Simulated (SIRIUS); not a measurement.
# Bi (Im-3m) in SIRIUS: convergence with smearing width

Aim: find how far smearing width must go before the results for Bi settle, at LDA. This setting moves, with any that are tied to it; all else stays.

Everything below comes from runs of SIRIUS 7.10.0. Logs are shortened: lines on timing, memory, paths and dates and some standing lists are left out, and cuts for length are marked. The log counts tension as positive stress, the text compression.

**1. The structure**

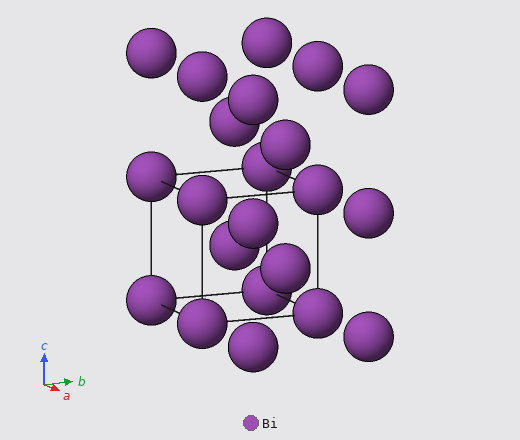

The structure, seen slightly off an axis (bismuth purple).

This isn't the form of Bi at room conditions, which is rhombohedral.

**2. With smearing width 0.4 eV**

The input, sirius.json:

```json
{
  "control": {
    "processing_unit": "cpu",
    "verbosity": 2,
    "num_bands_to_print": 19,
    "print_forces": true,
    "print_stress": true
  },
  "parameters": {
    "electronic_structure_method": "pseudopotential",
    "xc_functionals": ["XC_LDA_X", "XC_LDA_C_PW"],
    "gk_cutoff": 8.5,
    "pw_cutoff": 17.0,
    "ngridk": [9, 9, 9],
    "shiftk": [0, 0, 0],
    "smearing": "cold",
    "smearing_width": 0.0146997289,
    "num_bands": 19,
    "num_mag_dims": 0,
    "num_dft_iter": 100,
    "energy_tol": 1e-08,
    "density_tol": 1e-06
  },
  "iterative_solver": {
    "type": "davidson",
    "min_tolerance": 1e-10
  },
  "mixer": {
    "type": "anderson",
    "beta": 0.7,
    "max_history": 8
  },
  "settings": {
    "tol_ne": 1e-10
  },
  "unit_cell": {
    "lattice_vectors": [
      [-0.57735026919, 0.57735026919, 0.57735026919],
      [0.57735026919, -0.57735026919, 0.57735026919],
      [0.57735026919, 0.57735026919, -0.57735026919]
    ],
    "lattice_vectors_scale": 6.4854235633,
    "atom_coordinate_units": "lattice",
    "atom_types": ["Bi"],
    "atom_files": {
      "Bi": "Bi.json"
    },
    "atoms": {
      "Bi": [
        [0.0, 0.0, 0.0]
      ]
    }
  }
}
```

Potentials or basis: PseudoDojo 0.4.1 LDA stringent (scalar relativistic).

Run with:

```bash
upf_to_json Bi.upf
OMP_NUM_THREADS=1 sirius.scf --input=sirius.json --output=out.json --task=0
```

It took 29 s on 1 thread of Arm Neoverse V2, shared host; peak memory 0.27 GiB.

Results:

* Free energy: -6317.6514 eV
* Pressure: -4.4 GPa
* Band gap on the k mesh: none (metal or under the smearing width)

**3. With smearing width 0.3 eV**

sirius.json: that of step 2 with these lines changed.

```diff
@@ -16,3 +16,3 @@
     "smearing": "cold",
-    "smearing_width": 0.0146997289,
+    "smearing_width": 0.0110247967,
     "num_bands": 19,
@@ -37,7 +37,6 @@
     "lattice_vectors": [
-      [-0.57735026919, 0.57735026919, 0.57735026919],
-      [0.57735026919, -0.57735026919, 0.57735026919],
-      [0.57735026919, 0.57735026919, -0.57735026919]
+      [-3.744361040074, 3.744361040074, 3.744361040074],
+      [3.744361040074, -3.744361040074, 3.744361040074],
+      [3.744361040074, 3.744361040074, -3.744361040074]
     ],
-    "lattice_vectors_scale": 6.4854235633,
     "atom_coordinate_units": "lattice",
```

Potentials or basis: PseudoDojo 0.4.1 LDA stringent (scalar relativistic).

Run with:

```bash
upf_to_json Bi.upf
OMP_NUM_THREADS=1 sirius.scf --input=sirius.json --output=out.json --task=0
```

Wall time 29 s (1 thread of Arm Neoverse V2, shared host); peak memory 0.27 GiB.

It converged, with:

```
Free energy            : -6317.6540 eV
Pressure               : -4.4 GPa
Band gap on the k mesh : none (metal or under the smearing width)
```

**4. With smearing width 0.2 eV**

sirius.json: that of step 3 with these lines changed.

```diff
@@ -16,3 +16,3 @@
     "smearing": "cold",
-    "smearing_width": 0.0110247967,
+    "smearing_width": 0.0073498644,
     "num_bands": 19,
```

Run with:

```bash
upf_to_json Bi.upf
OMP_NUM_THREADS=1 sirius.scf --input=sirius.json --output=out.json --task=0
```

Wall time 29 s (1 thread of Arm Neoverse V2, shared host); peak memory 0.27 GiB.

Results (log left out):

| Item | Value |
| --- | --- |
| Free energy | -6317.6561 eV |
| Pressure | -4.3 GPa |
| Band gap on the k mesh | none (metal or under the smearing width) |

**5. With smearing width 0.136 eV**

sirius.json: that of step 4 with these lines changed.

```diff
@@ -16,3 +16,3 @@
     "smearing": "cold",
-    "smearing_width": 0.0073498644,
+    "smearing_width": 0.0049979078,
     "num_bands": 19,
```

Run with:

```bash
upf_to_json Bi.upf
OMP_NUM_THREADS=1 sirius.scf --input=sirius.json --output=out.json --task=0
```

It took 29 s on 1 thread of Arm Neoverse V2, shared host; peak memory 0.27 GiB.

Results (log left out):

```yaml
Free_energy: -6317.6561 eV
Pressure: -4.3 GPa
Band_gap_on_the_k_mesh: none (metal or under the smearing width)
```

**6. With smearing width 0.1 eV**

sirius.json: that of step 5 with these lines changed.

```diff
@@ -16,3 +16,3 @@
     "smearing": "cold",
-    "smearing_width": 0.0049979078,
+    "smearing_width": 0.0036749322,
     "num_bands": 19,
```

Potentials or basis: PseudoDojo 0.4.1 LDA stringent (scalar relativistic).

Run with:

```bash
upf_to_json Bi.upf
OMP_NUM_THREADS=1 sirius.scf --input=sirius.json --output=out.json --task=0
```

Wall time 29 s (1 thread of Arm Neoverse V2, shared host); peak memory 0.27 GiB.

The run converged. Its results:

- Free energy: -6317.6559 eV
- Pressure: -4.3 GPa
- Band gap on the k mesh: none (metal or under the smearing width)

**7. With smearing width 0.05 eV**

sirius.json: that of step 6 with these lines changed.

```diff
@@ -16,3 +16,3 @@
     "smearing": "cold",
-    "smearing_width": 0.0036749322,
+    "smearing_width": 0.0018374661,
     "num_bands": 19,
```

Run with:

```bash
upf_to_json Bi.upf
OMP_NUM_THREADS=1 sirius.scf --input=sirius.json --output=out.json --task=0
```

Wall time 29 s (1 thread of Arm Neoverse V2, shared host); peak memory 0.27 GiB.

The run converged. Its results:

```yaml
Free_energy: -6317.6555 eV
Pressure: -4.2 GPa
Band_gap_on_the_k_mesh: none (metal or under the smearing width)
```

**8. With smearing width 0.025 eV**

sirius.json: that of step 7 with these lines changed.

```diff
@@ -16,3 +16,3 @@
     "smearing": "cold",
-    "smearing_width": 0.0018374661,
+    "smearing_width": 0.0009187331,
     "num_bands": 19,
@@ -37,6 +37,7 @@
     "lattice_vectors": [
-      [-3.744361040074, 3.744361040074, 3.744361040074],
-      [3.744361040074, -3.744361040074, 3.744361040074],
-      [3.744361040074, 3.744361040074, -3.744361040074]
+      [-0.57735026919, 0.57735026919, 0.57735026919],
+      [0.57735026919, -0.57735026919, 0.57735026919],
+      [0.57735026919, 0.57735026919, -0.57735026919]
     ],
+    "lattice_vectors_scale": 6.4854235633,
     "atom_coordinate_units": "lattice",
```

Run with:

```bash
upf_to_json Bi.upf
OMP_NUM_THREADS=1 sirius.scf --input=sirius.json --output=out.json --task=0
```

It took 29 s on 1 thread of Arm Neoverse V2, shared host; peak memory 0.27 GiB.

The run converged. Its results:

- Free energy: -6317.6552 eV
- Pressure: -4.2 GPa
- Band gap on the k mesh: none (metal or under the smearing width)

**9. With smearing width 0.01 eV**

sirius.json: that of step 8 with these lines changed.

```diff
@@ -16,3 +16,3 @@
     "smearing": "cold",
-    "smearing_width": 0.0009187331,
+    "smearing_width": 0.0003674932,
     "num_bands": 19,
@@ -37,7 +37,6 @@
     "lattice_vectors": [
-      [-0.57735026919, 0.57735026919, 0.57735026919],
-      [0.57735026919, -0.57735026919, 0.57735026919],
-      [0.57735026919, 0.57735026919, -0.57735026919]
+      [-3.744361040074, 3.744361040074, 3.744361040074],
+      [3.744361040074, -3.744361040074, 3.744361040074],
+      [3.744361040074, 3.744361040074, -3.744361040074]
     ],
-    "lattice_vectors_scale": 6.4854235633,
     "atom_coordinate_units": "lattice",
```

Potentials or basis: PseudoDojo 0.4.1 LDA stringent (scalar relativistic).

Run with:

```bash
upf_to_json Bi.upf
OMP_NUM_THREADS=1 sirius.scf --input=sirius.json --output=out.json --task=0
```

The log of the run:

```text
[info] SIRIUS version : 7.10.0
[info] number of MPI ranks           : 1
[info] MPI grid                      : 1 1
[info] maximum number of OMP threads : 1
[fft] FFT context for density and potential
[fft] =====================================
[fft]   comm size                             : 1
[fft]   plane wave cutoff                     : 17
[fft]   grid size                             : 40 40 40   total : 64000
[fft]   grid limits                           : -19 20   -19 20   -19 20
[fft]   number of G-vectors within the cutoff : 8775
[fft]   local number of G-vectors             : 8775
[fft]   number of G-shells                    : 474
[fft] FFT context for coarse grid
[fft] =====================================
[fft]   comm size                             : 1
[fft]   plane wave cutoff                     : 17
[fft]   grid size                             : 40 40 40   total : 64000
[fft]   grid limits                           : -19 20   -19 20   -19 20
[fft]   number of G-vectors within the cutoff : 8775
[fft]   local number of G-vectors             : 8775
[fft]   number of G-shells                    : 474
[unit cell] lattice vectors
[unit cell]   a1 :      -3.7443610401      3.7443610401      3.7443610401
[unit cell]   a2 :       3.7443610401     -3.7443610401      3.7443610401
[unit cell]   a3 :       3.7443610401      3.7443610401     -3.7443610401
[unit cell] reciprocal lattice vectors
[unit cell]   b1 :       0.0000000000      0.8390196939      0.8390196939
[unit cell]   b2 :       0.8390196939      0.0000000000      0.8390196939
[unit cell]   b3 :       0.8390196939      0.8390196939      0.0000000000
[unit cell] unit cell volume :       209.98735570 [a.u.^3]
[unit cell] 1/sqrt(omega)    :         0.06900863
[unit cell] MT volume        :         0.00000000 ( 0.00%)
[unit cell] IT volume        :       209.98735570 (100.00%)
[unit cell] number of atom types : 1
[unit cell] type id : 0 symbol : Bi mt_radius :  14.530000 num_atoms : 1
[unit cell] total number of atoms : 1
[unit cell] number of symmetry classes : 1
[unit cell] number of PAW atoms : 0
[unit cell] atom id  type id  class id             position                      vector_field
[unit cell] ------------------------------------------------------------------------------------------
[unit cell]      0        0        0      0.00000   0.00000   0.00000      0.00000   0.00000   0.00000
[unit cell] atom id         position (Cartesian, a.u.)
[unit cell] ---------------------------------------------
[unit cell]      0       0.000000    0.000000    0.000000
[unit cell] class id : 0 atom id : 0
[unit cell] minimum bond length:     6.485424
[unit cell] total number of pseudo wave-functions: 13
[sym] space group number   : 229
[sym] international symbol : Im-3m
[sym] Hall symbol          : -I 4 2 3
[sym] space group transformation matrix :
[sym]  -0.5000  0.5000  0.5000
[sym]   0.5000 -0.5000  0.5000
[... 320 lines left out ...]
[find] total charge          : 23.000000
[find] Energy
[find] --------------------------------------------------------------------------------
[find] valence_eval_sum               :     -29.54694903
[find] <rho|V^{XC}>                   :     -25.02587181
[find] <rho|E^{XC}>                   :     -35.43366190
[find] <mag|B^{XC}>                   :       0.00000000
[find] <rho|V^{H}>                    :     127.35576548
[find] one-electron contribution      :    -131.87684270 (Ha),    -263.75368540 (Ry)
[find] hartree contribution           :      63.67788274
[find] xc contribution                :     -35.43366190
[find] ewald contribution             :    -128.53691686
[find] PAW contribution               :       0.00000000
[find] smearing (-TS)                 :      -0.00000378
[find] SCF correction                 :       0.00000017
[find] Total energy                   :    -232.16953855 (Ha),    -464.33907710 (Ry)
[find] Free energy (E-TS)             :    -232.16954232 (Ha),    -464.33908465 (Ry)
[find] band gap (eV)                  :       0.00000000
[find] Efermi                         :       0.49488160
[find] iteration : 14, RMS : 3.112530019241e-09, energy difference : 8.526512829121e-12
[find] Hartree energy of density residual : 1.450434379986e-15
[find] bands are converged : true
[find] iterative solver converged : true
[find] converged after 15 SCF iterations!
[find] Charges and magnetic moments
[find] --------------------------------------------------------------------------------
[find] total charge          : 23.000000
[find] Energy
[find] --------------------------------------------------------------------------------
[find] valence_eval_sum               :     -29.54694903
[find] <rho|V^{XC}>                   :     -25.02587181
[find] <rho|E^{XC}>                   :     -35.43366190
[find] <mag|B^{XC}>                   :       0.00000000
[find] <rho|V^{H}>                    :     127.35576548
[find] one-electron contribution      :    -131.87684270 (Ha),    -263.75368540 (Ry)
[find] hartree contribution           :      63.67788274
[find] xc contribution                :     -35.43366190
[find] ewald contribution             :    -128.53691686
[find] PAW contribution               :       0.00000000
[find] smearing (-TS)                 :      -0.00000378
[find] SCF correction                 :       0.00000017
[find] Total energy                   :    -232.16953855 (Ha),    -464.33907710 (Ry)
[find] Free energy (E-TS)             :    -232.16954232 (Ha),    -464.33908465 (Ry)
[find] band gap (eV)                  :       0.00000000
[find] Efermi                         :       0.49488160
[ground_state] === stress tensor components [kbar] ===
[ground_state] === stress_kin ===
[ground_state] -60592.183793    0.000000   -0.000000
[ground_state]     0.000000-60592.183793   -0.000000
[ground_state]    -0.000000   -0.000000-60592.183793
[ground_state] === stress_har ===
[ground_state] -29739.373904    0.000000   -0.000000
[ground_state]     0.000000-29739.373904   -0.000000
[ground_state]    -0.000000   -0.000000-29739.373904
[ground_state] === stress_ewald ===
[ground_state] 60030.378939   -0.000000    0.000000
[ground_state]    -0.00000060030.378939    0.000000
[ground_state]     0.000000    0.00000060030.378939
[ground_state] === stress_vloc ===
[ground_state] 42982.513095   -0.000000    0.000000
[ground_state]    -0.00000042982.513095    0.000000
[ground_state]     0.000000    0.00000042982.513095
[ground_state] === stress_xc ===
[ground_state] -14582.197825    0.000000   -0.000000
[ground_state]     0.000000-14582.197825   -0.000000
[ground_state]    -0.000000   -0.000000-14582.197825
[ground_state] === stress_core ===
[ground_state] 25992.927553   -0.000000    0.000000
[ground_state]    -0.00000025992.927553    0.000000
[ground_state]     0.000000    0.00000025992.927553
[ground_state] === stress_nonloc ===
[ground_state] -24049.647186    0.000000   -0.000000
[ground_state]     0.000000-24049.647186   -0.000000
[ground_state]    -0.000000   -0.000000-24049.647186
[ground_state] === stress_us_nl ===
[ground_state] -24049.647186    0.000000   -0.000000
[ground_state]     0.000000-24049.647186   -0.000000
[ground_state]    -0.000000   -0.000000-24049.647186
[ground_state] === stress_total ===
[ground_state]    42.416880   -0.000000   -0.000000
[ground_state]    -0.000000   42.416880    0.000000
[ground_state]    -0.000000    0.000000   42.416880
[ground_state] ==== total Forces in Ha/bohr =====
[ground_state] atom:    0, force:       0.0000000      0.0000000      0.0000000
[ground_state] ==== ultrasoft contribution from Qij =====
[ground_state] atom:    0, force:       0.0000000      0.0000000      0.0000000
[ground_state] ==== non-local contribution from Beta-projector =====
[ground_state] atom:    0, force:       0.0000000      0.0000000      0.0000000
[ground_state] ==== contribution from local potential =====
[ground_state] atom:    0, force:       0.0000000      0.0000000      0.0000000
[ground_state] ==== contribution from core density =====
[ground_state] atom:    0, force:       0.0000000      0.0000000      0.0000000
[ground_state] ==== Ewald forces from ions =====
[ground_state] atom:    0, force:       0.0000000      0.0000000      0.0000000
[~DFT_ground_state] local op. applied: 20560
[~DFT_ground_state] evp. work count: 4091.68
[~DFT_ground_state] number of iterative solver steps: 1380
```

Run time: 29 s. Hardware: 1 thread of Arm Neoverse V2, shared host; peak memory 0.27 GiB.

Results:

```yaml
Free_energy: -6317.6551 eV
Pressure: -4.2 GPa
Band_gap_on_the_k_mesh: none (metal or under the smearing width)
```

**10. Summary**

| smearing width | energy less the tightest run (meV/atom) | pressure (GPa) | SCF cycles | CPU time (s) | peak memory (GiB) |
| --- | --- | --- | --- | --- | --- |
| 0.4 eV | 3.70 | -4.38 | 15 | 29 | 0.27 |
| 0.3 eV | 1.10 | -4.41 | 15 | 29 | 0.27 |
| 0.2 eV | -0.96 | -4.32 | 15 | 29 | 0.27 |
| 0.136 eV | -0.99 | -4.28 | 15 | 29 | 0.27 |
| 0.1 eV | -0.83 | -4.28 | 15 | 29 | 0.27 |
| 0.05 eV | -0.37 | -4.23 | 15 | 29 | 0.27 |
| 0.025 eV | -0.10 | -4.24 | 15 | 29 | 0.27 |
| 0.01 eV | 0.00 | -4.24 | 15 | 29 | 0.27 |

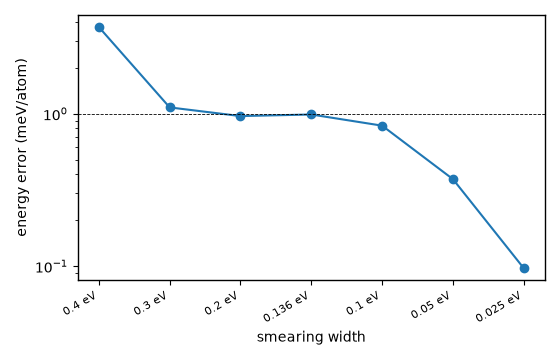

Size of the energy error against the tightest run, which is left out; errors under 0.01 meV/atom are drawn at 0.01, and the dashed line marks 1 meV/atom.

Against the tightest run, the energy stays within 1 meV/atom from 0.2 eV on; the pressure stays within 0.1 GPa from 0.2 eV on. Narrower smearing needs a denser k mesh, so at a fixed mesh the narrowest width isn't the most accurate. The tightest run that finished is the yardstick and may itself not be fully converged.

Caveats: spin-orbit coupling is left out, which moves the levels of the heavy elements.
